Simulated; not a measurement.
A series of calculations on Ge

### Relaxation

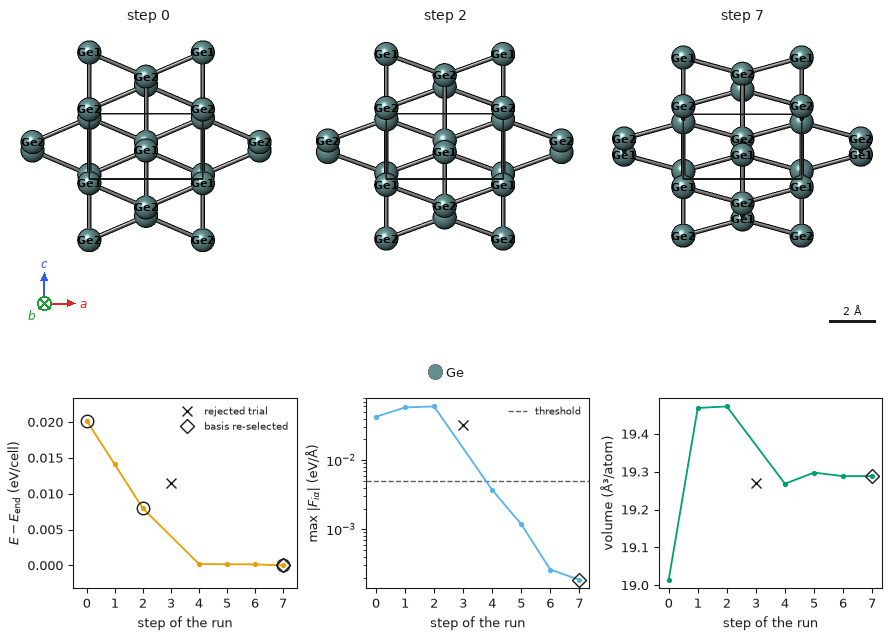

Frames of a relaxation of crystalline Ge (set up in Imma), marked on the history of the run. Style: ball-and-stick. Shown: the conventional cell (2 times the calculation's cell), along the b axis. Lengths and directions refer to the drawn axes.

Level of theory: DFT PBE, scalar-relativistic, plane waves, PAW. Settings: plane-wave cutoff 420 eV; k-point mesh 16 × 16 × 16; occupations gaussian; smearing width 0.1 eV; no spin polarisation; cell and atoms relaxed; force threshold 0.005 eV/Å; at most 80 steps.

Q: Describe the path.

A: The largest moves relative to the cell, 0.17 Å, are those of Ge1 and Ge2. Ge1 goes along −c. The volume changes by +1.4 %, with a 4.992 → 5.204 Å (+4.2 %), b 5.302 → 5.208 Å (−1.8 %), c 2.874 → 2.847 Å (−0.9 %). Among the contacts that change: Ge1–Ge1 2.874 → 2.847 Å, Ge1–Ge2 2.676 → 2.699 Å, Ge1–Ge2 (another image) 2.715 → 2.698 Å. Among the angles between lasting bonds that change: Ge2–Ge1–Ge2 133.6° → 149.3°, Ge2–Ge1–Ge2 164.2° → 149.5°, Ge1–Ge1–Ge2 113.2° → 105.4°. The space group (tolerance 0.01 Å) goes from Imma (No. 74) to I4_1/amd (No. 141). Over 5 accepted moves (7 points after the start) the energy falls by 20.2 meV per cell of the calculation. The largest force component left free by the constraints goes from 0.043 to 0.00019 eV/Å. Pressure: 1.14 GPa at the start and 0.01 GPa at the end. The line search rejected the trial step at point 3 of the run, counted from 0. At 1 point the geometry stayed and the basis and grid were re-selected for the new cell (energy shift of 0.1 meV per cell of the calculation at most each time). Cost: 48 s on 4 threads of Arm Neoverse V1 (shared host), peak memory 0.66 GiB. Energy changes below include the shifts from bases selected anew. From step 0 to 2: Ge atoms move most (0.07 Å), volume +2.4 %, energy −12.2 meV per cell of the calculation. From step 2 to 7: Ge atoms move most (0.10 Å), volume −0.9 %, energy −7.9 meV per cell of the calculation.

### Dynamics

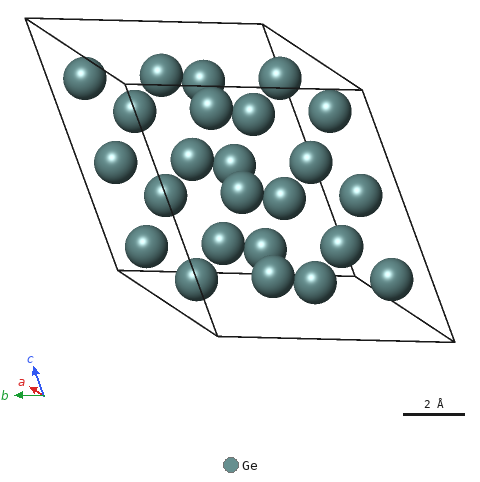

Starting frame of a dynamics run of a 24-atom cell of Ge (set up in Imma). A spheres-only model of the simulation cell, seen from a free direction.

Level of theory: DFT PBE, scalar-relativistic, plane waves, PAW.

Input
```yaml
crystal:
  lattice:
    - [5.3719047924, 5.375957246, 2.9387637291]
    - [-5.3719047924, 5.375957246, 2.9387637291]
    - [0.0, 0.0, 8.8162911873]
  atoms:
    - { symbol: Ge, position: [0.125, 0.625, 0.2084962546] }
    - { symbol: Ge, position: [0.125, 0.125, 0.2084962546] }
    - { symbol: Ge, position: [0.125, 0.625, 0.5418295879] }
    - { symbol: Ge, position: [0.625, 0.625, 0.2084962546] }
    - { symbol: Ge, position: [0.125, 0.125, 0.5418295879] }
    - { symbol: Ge, position: [0.625, 0.125, 0.2084962546] }
    - { symbol: Ge, position: [0.125, 0.625, 0.8751629212] }
    - { symbol: Ge, position: [0.625, 0.625, 0.5418295879] }
    - { symbol: Ge, position: [0.125, 0.125, 0.8751629212] }
    - { symbol: Ge, position: [0.625, 0.125, 0.5418295879] }
    - { symbol: Ge, position: [0.625, 0.625, 0.8751629212] }
    - { symbol: Ge, position: [0.625, 0.125, 0.8751629212] }
    - { symbol: Ge, position: [0.375, 0.375, 0.7915037454] }
    - { symbol: Ge, position: [0.375, 0.875, 0.7915037454] }
    - { symbol: Ge, position: [0.375, 0.375, 0.1248370788] }
    - { symbol: Ge, position: [0.875, 0.375, 0.7915037454] }
    - { symbol: Ge, position: [0.375, 0.875, 0.1248370788] }
    - { symbol: Ge, position: [0.875, 0.875, 0.7915037454] }
    - { symbol: Ge, position: [0.375, 0.375, 0.4581704121] }
    - { symbol: Ge, position: [0.875, 0.375, 0.1248370788] }
    - { symbol: Ge, position: [0.375, 0.875, 0.4581704121] }
    - { symbol: Ge, position: [0.875, 0.875, 0.1248370788] }
    - { symbol: Ge, position: [0.875, 0.375, 0.4581704121] }
    - { symbol: Ge, position: [0.875, 0.875, 0.4581704121] }
basis:
  ecutwfc: 420
kpoints:
  mp_grid: { grid: [2, 2, 2], shift: [0.5, 0.5, 0.5] }
hamiltonian:
  xc: pbe
scf:
  occupations: { method: fermi_dirac, width: 0.3275 }
  lower_state_search: "off"
  convergence: { dr2_threshold: 1.0e-07 }
output:
  forces: true
  stress: true
md:
  timestep: 3.0
  n_steps: 60
  ensemble: nvt_langevin
  temperature: 3800.0
  initial_velocities: maxwell_boltzmann
  seed: 9661
  friction: 0.02
```

Command:
```bash
dft run input.yaml --threads 4 --pin off --max-ram 9216MiB --backend cpu --events-out ev --progress --plain --runs-dir out
```

> What does the trajectory do?

The mean temperature in the second half is 3743 K (standard deviation 347 K). The potential energy in the second half lies on average 268 meV per atom above the first frame. The mean pressure there is 7.8 GPa. Root-mean-square distances from the starting positions over the second half, with the common drift of all atoms taken out: Ge 0.70 Å. That is already a fair part of the typical shortest distance between atoms in the first frame, about 2.8 Å and still growing, as in a liquid, though 180 fs is too short to measure diffusion.

Along the run (each row but the first and the last is the mean over the interval that it begins):

| time (fs) | potential energy (meV/atom) | T (K) | p (GPa) |
| --- | --- | --- | --- |
| 0.0 | 0.0 | 3642 | -2.1 |
| 21.0 | 92.1 | 3592 | 1.6 |
| 42.0 | 184.8 | 2948 | 4.6 |
| 63.0 | 296.6 | 3179 | 7.6 |
| 84.0 | 277.9 | 3467 | 7.6 |
| 105.0 | 259.2 | 3616 | 7.2 |
| 126.0 | 247.6 | 3964 | 7.2 |
| 147.0 | 260.5 | 3699 | 7.9 |
| 168.0 | 296.0 | 4291 | 9.3 |

The paths of the atoms:

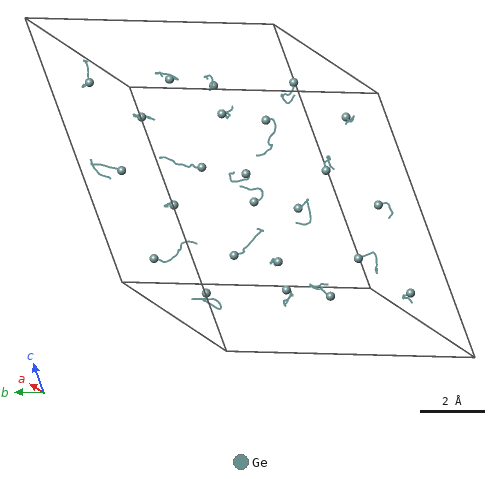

Cost: 20 min on 4 threads of Arm Neoverse V1, with other jobs on the host, peak memory 2.4 GiB.

### Dynamics

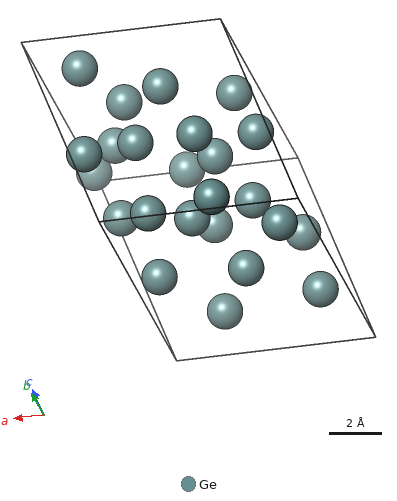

Starting frame of a dynamics run of a 24-atom cell of Ge. It starts from the last geometry of an earlier run, with fresh velocities. A spheres-only model of the simulation cell, seen from a free direction.

All numbers below come from DFT PBE, scalar-relativistic, plane waves, PAW.

The input:
```yaml
crystal:
  lattice:
    - [5.3059851925, 5.3099879177, 2.9027016363]
    - [-5.3059851925, 5.3099879177, 2.9027016363]
    - [0.0, 0.0, 8.7081049089]
  atoms:
    - { symbol: Ge, position: [0.1718021877, 0.5992296214, 0.1969357343] }
    - { symbol: Ge, position: [0.153127573, 0.1310671476, 0.1865600376] }
    - { symbol: Ge, position: [0.0911687707, 0.6778291156, 0.6314267998] }
    - { symbol: Ge, position: [0.5872182911, 0.51149898, 0.3445463404] }
    - { symbol: Ge, position: [0.1209108207, 0.1112421088, 0.5145968922] }
    - { symbol: Ge, position: [0.6616327457, 0.058211338, 0.1860463242] }
    - { symbol: Ge, position: [0.1220035421, 0.5783609816, 0.9293695287] }
    - { symbol: Ge, position: [0.6823255313, 0.7659688159, 0.5799330822] }
    - { symbol: Ge, position: [-0.011291507, 0.1856196299, 0.9032026457] }
    - { symbol: Ge, position: [0.5256381116, 0.1313877384, 0.5931858835] }
    - { symbol: Ge, position: [0.6614722296, 0.6435512048, 0.8978796099] }
    - { symbol: Ge, position: [0.5394869799, 0.1746784677, 0.8705889533] }
    - { symbol: Ge, position: [0.3533068208, 0.4797278227, 0.6838563328] }
    - { symbol: Ge, position: [0.4395113871, 0.8426231369, 0.80338964] }
    - { symbol: Ge, position: [0.4468776161, 0.3484510078, 0.1741471412] }
    - { symbol: Ge, position: [0.8147651495, 0.4145241047, 0.8541327719] }
    - { symbol: Ge, position: [0.4157347237, 0.9362106338, 0.1120855557] }
    - { symbol: Ge, position: [0.7837384191, 0.8858528835, 0.914586787] }
    - { symbol: Ge, position: [0.2666841971, 0.4468045608, 0.4522590291] }
    - { symbol: Ge, position: [0.875418535, 0.3941347974, 0.1453206655] }
    - { symbol: Ge, position: [0.3714149448, 0.8812322992, 0.5000103632] }
    - { symbol: Ge, position: [0.7712665478, 0.7185955817, 0.23493417] }
    - { symbol: Ge, position: [0.9353294332, 0.4087209564, 0.4695687699] }
    - { symbol: Ge, position: [0.937397421, 0.9197981451, 0.4307288883] }
basis:
  ecutwfc: 420
kpoints:
  mp_grid: { grid: [2, 2, 2], shift: [0.5, 0.5, 0.5] }
hamiltonian:
  xc: pbe
scf:
  occupations: { method: fermi_dirac, width: 0.1034 }
  lower_state_search: "off"
  convergence: { dr2_threshold: 1.0e-07 }
output:
  forces: true
  stress: true
md:
  timestep: 3.0
  n_steps: 39
  ensemble: nvt_langevin
  temperature: 1200.0
  initial_velocities: maxwell_boltzmann
  seed: 9662
  friction: 0.02
```

Command:
```bash
dft run input.yaml --threads 4 --pin off --max-ram 9216MiB --backend cpu --events-out ev --progress --plain --runs-dir out
```

What does the trajectory do?

Answer. Over the second half the temperature averages 1319 K (spread ±202 K). The potential energy in the second half lies on average 224 meV per atom below the first frame. The first frame is far from relaxed (forces up to 5.9 eV/Å), so much of the motion is the structure settling. The mean pressure there is 3.6 GPa. Root-mean-square distances from the starting positions over the second half, with the common drift of all atoms taken out: Ge 0.47 Å. The run lasts only 117 fs, too short to tell vibration from diffusion.

Along the run (each row but the first and the last is the mean over the interval that it begins):

| time (fs) | potential energy (meV/atom) | T (K) | p (GPa) |
| --- | --- | --- | --- |
| 0.0 | 0.0 | 1150 | 10.8 |
| 18.0 | -112.6 | 1708 | 7.9 |
| 36.0 | -171.5 | 1608 | 5.8 |
| 54.0 | -209.5 | 1474 | 4.4 |
| 72.0 | -228.3 | 1466 | 3.7 |
| 90.0 | -223.3 | 1095 | 3.4 |
| 108.0 | -223.5 | 1111 | 3.3 |

The paths of the atoms:

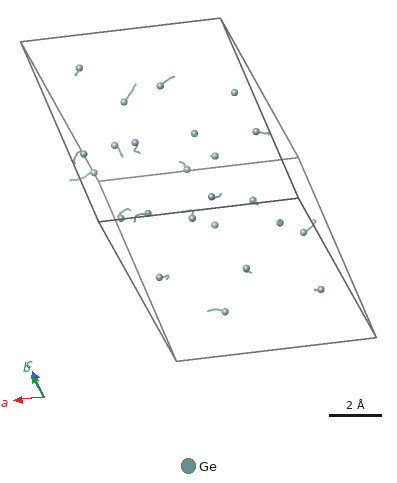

Limits of the set-up: the k-point mesh may be coarse for a cell with partly filled bands.
